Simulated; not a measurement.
System: MgH₂.

Space group Fm-3m. The cell comes from a database of computed structures, not from a measurement.

Input file:

```
crystal:
  lattice:
    - [0.0, 2.3810671667, 2.3810671667]
    - [2.3810671667, 0.0, 2.3810671667]
    - [2.3810671667, 2.3810671667, 0.0]
  atoms:
    - { symbol: Mg, position: [0.0, 0.0, 0.0] }
    - { symbol: H, position: [0.75, 0.75, 0.75] }
    - { symbol: H, position: [0.25, 0.25, 0.25] }
basis:
  ecutwfc: 420
  fft_grid_basis: typed
kpoints:
  mp_grid: { grid: [12, 12, 12] }
hamiltonian:
  xc: pbe
scf:
  occupations: { method: gaussian, width: 0.05 }
output:
  forces: true
  stress: true
  eigenvalues: true
  bader: true
  write_density: true
  volumetric_format: npy
  elf: true
```

Run with:

```sh
dft run input.yaml --threads 1 --pin off --max-ram 2560MiB --backend cpu --events-out ev --progress --plain --runs-dir out
```

The picture shows the conventional cell (a = 4.76 Å, b = 4.76 Å, c = 4.76 Å, α = 90.00°, β = 90.00°, γ = 90.00°).

These are results of DFT PBE, scalar-relativistic, plane waves, PAW, not measurements.

**How does the converged density differ from a superposition of free atoms?**

H–Mg (2.06 Å): Δρ is −0.014 e/Å³ at the midpoint (close to a masked core, so read it with care).
- Mg–Mg (3.37 Å): Δρ is about zero at the midpoint.
- Over the whole cell, outside the masked cores, the largest gain lies at the edge of the masked core of H, and the largest loss lies at the edge of the masked core of Mg.
- The rearranged charge, half the integral of |Δρ|, is about 0.18 e an atom.
- Bader charges: Mg +1.68 and H −0.84 e.

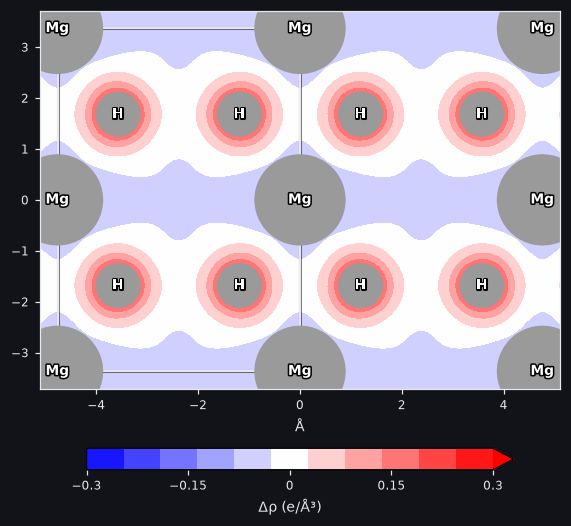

Computed deformation density: a map on the (101) plane of the conventional cell, with grey discs over the atomic cores.

Cores are masked to 0.9 Å (Mg) and 0.4 Å (H).

The plotted fields are those of the smooth pseudo-waves, so they aren't physical inside the PAW spheres.

Timing: the run behind this (3 atoms in its input) took 9 s on one thread of Arm Neoverse V2, with a peak memory of 0.27 GiB. The host was shared, and the program was a development build.
